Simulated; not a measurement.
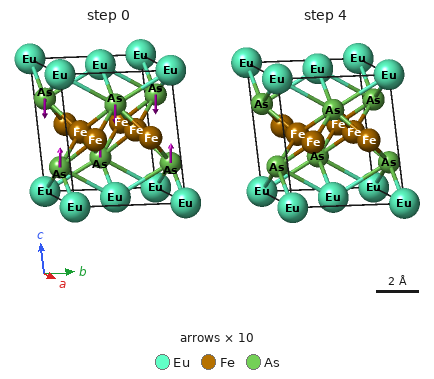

The structure of solid EuFe₂As₂ (built on the EuFe2As2-type type) before (left) and after (right) a relaxation, at one scale. The purple arrows give the displacements (the part carried along by the change of the cell is left out), 10 times their true length.

The picture is a ball-and-stick view of the reduced cell, seen slightly off an axis. Lengths and directions refer to the drawn axes.

Method: DFT PBE, scalar-relativistic, plane waves, PAW.

Input
```yaml
crystal:
  lattice:
    - [0.0, 2.7346933262, 6.0068890237]
    - [5.4697162418, 2.7346933262, 6.0068890237]
    - [5.4697162418, 5.4693866525, 0.0]
  atoms:
    - { symbol: Eu, position: [1.0, 1.0, 0.0], spin: 7.36 }
    - { symbol: Fe, position: [0.75, 0.75, 1.0], spin: 2.33 }
    - { symbol: Fe, position: [0.25, 0.25, 0.0], spin: 2.33 }
    - { symbol: As, position: [0.3713269882, 0.3713269882, 0.1286730118] }
    - { symbol: As, position: [0.6286730118, 0.6286730118, 0.8713269882] }
    - { symbol: Eu, position: [1.0, 1.0, 0.5], spin: -7.36 }
    - { symbol: Fe, position: [0.75, 0.75, 0.5], spin: -2.33 }
    - { symbol: Fe, position: [0.25, 0.25, 0.5], spin: -2.33 }
    - { symbol: As, position: [0.3713269882, 0.3713269882, 0.6286730118] }
    - { symbol: As, position: [0.6286730118, 0.6286730118, 0.3713269882] }
basis:
  ecutwfc: 420
  ecutrho_ratio: 4
kpoints:
  mp_grid: { grid: [8, 8, 4] }
hamiltonian:
  xc: pbe
scf:
  occupations: { method: gaussian, width: 0.05 }
  lower_state_search: "off"
output:
  forces: true
  stress: true
  eigenvalues: true
  populations: true
magnetization:
  spin_polarized: true
relax:
  f_tol: 0.01
  max_steps: 40
  cell: { stress_tol: 0.1, fix: [volume] }
checkpoint:
  read: start.run
  write: ck
  compress: false
  write_wavefunctions: false
  write_every: 100000
```

Launched with:
```bash
dft run input.yaml --threads 4 --pin off --max-ram 7168MiB --backend cpu --events-out ev --progress --plain --runs-dir out
```

Question: What changed between the two?

Answer: The run was cut off at its time limit before the relaxation converged, so the last structure is only a point on the way. The energy falls by 0.223 eV per cell of the calculation in 4 geometry steps. Largest force component: 0.89 eV/Å at the start, 0.02 eV/Å at the end. Pressure: −0.79 GPa at the start and −0.20 GPa at the end. The largest moves relative to the cell, 0.097 Å, are those of As4, As5, As9 and As10. As5 goes along [1 0 2]. By element the largest moves are As 0.097 Å, Fe 0.005 Å. Eu stays in place. The drawn cell changes at constant volume: a 5.469 → 5.613 Å (+2.6 %), b 5.470 → 5.513 Å (+0.8 %), c 6.600 → 6.454 Å (−2.2 %), β 114.5° → 115.9°. Some distances before and after: As4–Eu6 3.141 → 3.226 Å, As4–Fe7 2.422 → 2.365 Å, Eu1–As4 3.142 → 3.183 Å. Bond angles that change, for instance: As4–Fe8–As9 106.0° → 112.6°, As4–Fe8–As10 111.2° → 107.2°, As9–Fe8–As10 111.2° → 108.4°. Within 0.06 Å the space group is I4/mmm at the start and Fmmm at the end; at a tighter tolerance it can be lower.

Limits of the set-up: 4f states are treated without a Hubbard U.

Run time: the PBE fixed-volume relaxation behind this (10 atoms in its input) was stopped at its time limit after 9.6 min of wall time on 4 threads of Arm Neoverse V1, with a peak memory of 2.5 GiB. The host was shared with other jobs. The program was a development build.
